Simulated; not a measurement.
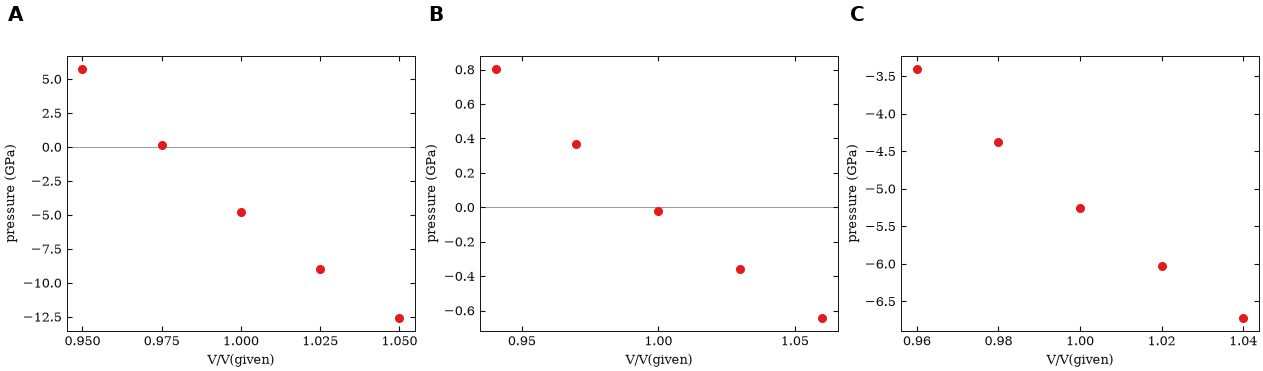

Each panel shows the pressure against V/V(given) for one of these solids: AlPt, Pm-3m (No. 221), 14.8 Å³/atom; RbH, Fm-3m (No. 225), 27.1 Å³/atom; YbAs, Fm-3m (No. 225), 26.6 Å³/atom.

Computed with an electronic-structure code: periodic Kohn-Sham DFT of a crystal at fixed atoms, scaled to the stated factor times the given cell; pressure positive in compression, energy less spherical unpolarised free atoms. Level: r2SCAN.

Q: Match the panels to the solids.

A: A is AlPt (pressure from −12.6 GPa to 5.8 GPa); B is RbH (pressure from −0.646 GPa to 0.806 GPa); C is YbAs (pressure from −6.728 GPa to −3.398 GPa).

For AlPt, limits of the calculation: PAW files made with PBE; no spin-orbit coupling on heavy atoms.

For RbH, limits of the calculation: PAW files made with PBE.

For YbAs, limits of the calculation: no spin-orbit coupling on heavy atoms; open f shell, the state may not be the lowest; the volumes run don't bracket the minimum of the energy, so any equilibrium value is extrapolated.

Run times: 15 timed runs behind this (inputs of 2 atoms) took 4 to 41 s of wall time each (median 6 s), on one thread (processor not recorded). The program was a development build.
